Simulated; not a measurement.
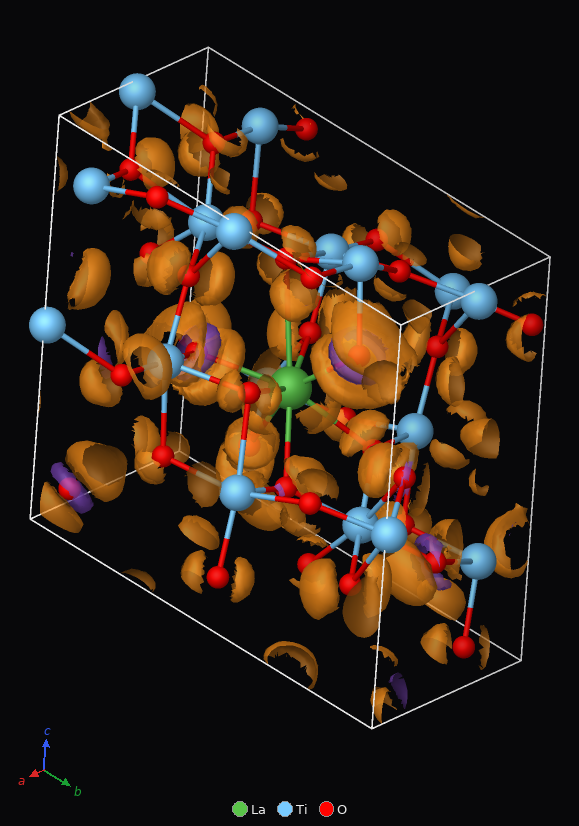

La on a titanium site in TiO2 (48-site supercell, charge −1 at the neutral defect's positions). Change of density from the neutral defect, for each electron added, positive where density is gained: orange surfaces at +0.004 and purple ones at −0.004 1/Å³, in the supercell (defect at the centre) seen slightly off an axis (the regions close to the nuclei are left out). Cores are masked to 1.0 Å (La), 1.0 Å (Ti) and 0.6 Å (O).

Host space group Pbcn; k mesh 2×2×2, Gaussian smearing of 0.05 eV; spin-polarised; the charge is compensated by a uniform background, with no correction for the cell's size. The La atom has relaxed 0.3 Å away from where it was put; distances are from its end position. Periodic copies of the defect are only 8.7 Å apart, so its states may overlap. The defect started at one place with small seeded moments; other sites and spin states weren't tried.

Computed with DFT PBE, scalar-relativistic, plane waves, PAW.

In a PAW calculation such maps are meaningful between the atoms, not at the nuclei.

Q: Does the defect hold the charge?

A: The map is the change of the whole density, so it holds the host's screening as well as the carrier: about 10 % of it stands above the even share that like atoms far from the site hold, and about 25 % lies on the seven atoms within 2.5 Å of the site, out of 48. The largest shares are on two O atoms 2.2 Å from the site (10 % together).
Shares are sums over atomic cells sized by the Bader volumes.
Neither charge state keeps a moment in this calculation; in the one with an odd electron count both spins share partly filled bands, which isn't shown to be the ground state.
The neutral cell has no gap at its Fermi level: its highest electrons sit in a partly filled band, so moments needn't be whole; PBE's narrow gaps, its spreading of carriers and the small cell can add to this.

Run times: 3.1 min (charged defect), 8.6 s (perfect supercell) and 3.4 min (neutral defect), on 4 threads of Arm Neoverse V2, with other jobs on the host.
